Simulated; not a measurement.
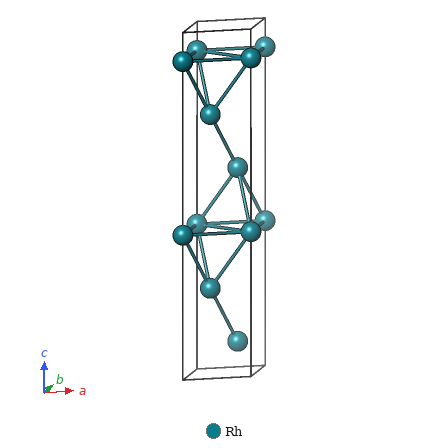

System: Rh, space group Fm-3m (No. 225). The picture shows the cell.

Starting cell:
```yaml
crystal:
  lattice:
    - [1.89000, -1.89000, 0.00000]
    - [1.89000, 0.00000, -1.89000]
    - [7.55999, 7.55999, 7.55999]
  atoms:
    - { symbol: Rh, position: [0.66667, 0.66667, 0.08332] }
    - { symbol: Rh, position: [0.00000, 0.00000, 0.91665] }
    - { symbol: Rh, position: [0.33333, 0.33333, 0.24998] }
    - { symbol: Rh, position: [0.66667, 0.66667, 0.58332] }
    - { symbol: Rh, position: [0.00000, 0.00000, 0.41665] }
    - { symbol: Rh, position: [0.33333, 0.33333, 0.74998] }
```

Computed with an electronic-structure code: rigid slide of a crystal across a plane by tilting cell vector c, one fault a cell, unrelaxed, by plane-wave density functional theory with PAW datasets, free energies less that of the undisturbed cell; scalar-relativistic. Level: PBEsol, no spin polarisation.

wave cutoff 420 eV; k mesh 25×25×5; occupations Gaussian; smearing width 0.15 eV; k shift (0, 0, 0) (mesh steps); start relaxed; height of the cut 0 (fraction of cell vector c); slip vector (1, 1) (multiples of cell vectors a and b).

Describe the result: the fault energy and shear traction against slip. The slip takes the values 0.0000, 0.0833, 0.1667, 0.2500, 0.3333, 0.4167, 0.5000, 0.6667, 0.8333.

The highest fault energy among the points, a lower bound to the barrier to rigid slip along this vector, is 2320 mJ/m² at slip 0.333; a local minimum of 227 mJ/m² at slip 0.667 lies on this line, which needn't make it a metastable fault. The shear traction goes from 0.00 GPa at slip 0.0000 to −2.13 GPa at 0.8333, not monotonically, with a high of 26.46 GPa at 0.1667 and a low of −24.74 GPa at 0.5000. The spacing at cut is 2.18 Å.

```
slip (fraction of the slip vector)  fault energy (mJ/m²)  shear traction (GPa)
                            0.0000                   0.0                  0.00
                            0.0833                 466.2                 23.81
                            0.1667                1558.9                 26.46
                            0.2500                2200.0                  7.75
                            0.3333                2323.7                  0.01
                            0.4167                2205.5                 -7.49
                            0.5000                1581.4                -24.74
                            0.6667                 227.2                  0.01
                            0.8333                 595.7                 -2.13
```

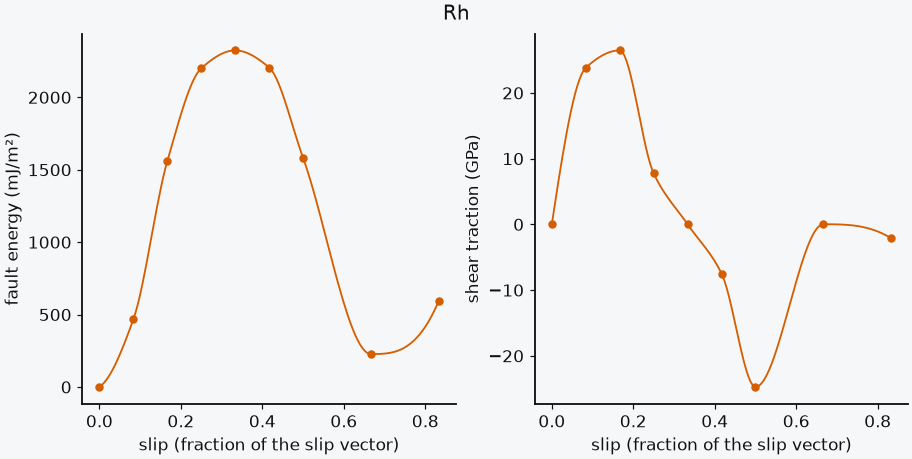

Time and hardware: 9 of the runs behind this (PBEsol single point; inputs of 6 atoms) took 20 to 54 s of wall time each (median 41 s), on 2 threads of Intel Xeon 6975P-C (Granite Rapids). Launch command: `dft run input.yaml --threads 2 --pin off --max-ram 5120MiB --backend cpu --events-out ev --progress --plain --runs-dir out`. The hosts were shared with other jobs. The program was a development build.
